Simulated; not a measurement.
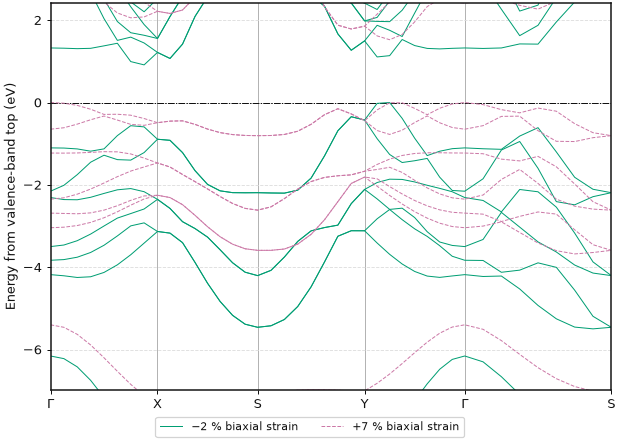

Band structures of GeSe (slab), 4 atoms in the cell, in two conditions, on a common k axis. Each is counted from its own valence-band top. Computed with an electronic-structure code: DFT PBE+D3(BJ), scalar-relativistic, plane waves, PAW, no spin polarisation.

What does the change do to the gap?

Answer. With −2 % biaxial strain the gap along the path is 0.91 eV, indirect; with +7 % biaxial strain the gap along the path is 1.52 eV, nearly direct. The change is 0.61 eV from the first to the second.

The top valence band spans 2.2 eV in the first set and 0.8 eV in the second.

Of two timed runs behind this (PBE+D3(BJ) relaxation), the shorter needed 99 s of wall time and the longer 2 min, on 2 threads of Intel Xeon Platinum 8259CL (Skylake/Cascade Lake). Shared hosts; development build.
